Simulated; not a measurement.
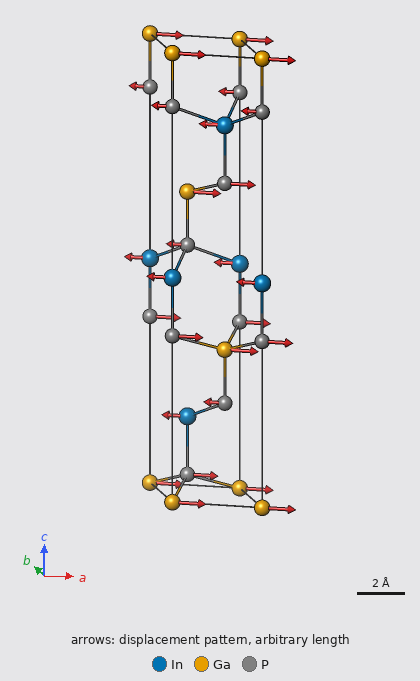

Phonons of crystalline InGaP2, space group R3m (No. 160), at the zone centre. The optical levels lie at 67 (×2), 199, 313 (×2), 328 (×3), 357 cm⁻¹. One mode is drawn. The red arrows give the relative displacements of the atoms. Style: ball-and-stick. Shown: the conventional cell (3 times the calculation's cell), slightly off an axis. Lengths and directions refer to the drawn axes.

Method: DFT r2SCAN, scalar-relativistic, plane waves, PAW. Settings: plane-wave cutoff 500 eV; k-point mesh 12 × 12 × 12; occupations gaussian; smearing width 0.05 eV; no spin polarisation.

Frequencies are those without the non-analytic (LO–TO) term.

Question: Which of these frequencies is the drawn mode's?

Answer: The level at 67 cm⁻¹. This is the E mode (doubly degenerate; one member of the set is drawn), the lowest optical level, infrared- and Raman-active by symmetry. All motion is along a; it mainly bends the In–P, Ga–P bonds; the kinetic energy is shared as Ga 43 %, In 35 %, P 22 %.

Time and hardware: the r2SCAN phonon run behind this took 5.7 min of wall time on 2 threads of AMD EPYC 9R45 (Zen 5), with a peak memory of 2.3 GiB. Launch command: `dft run input.yaml --threads 2 --pin off --max-ram 5120MiB --backend cpu --events-out ev --progress --plain --runs-dir out`. The host was shared, and the program was a development build.
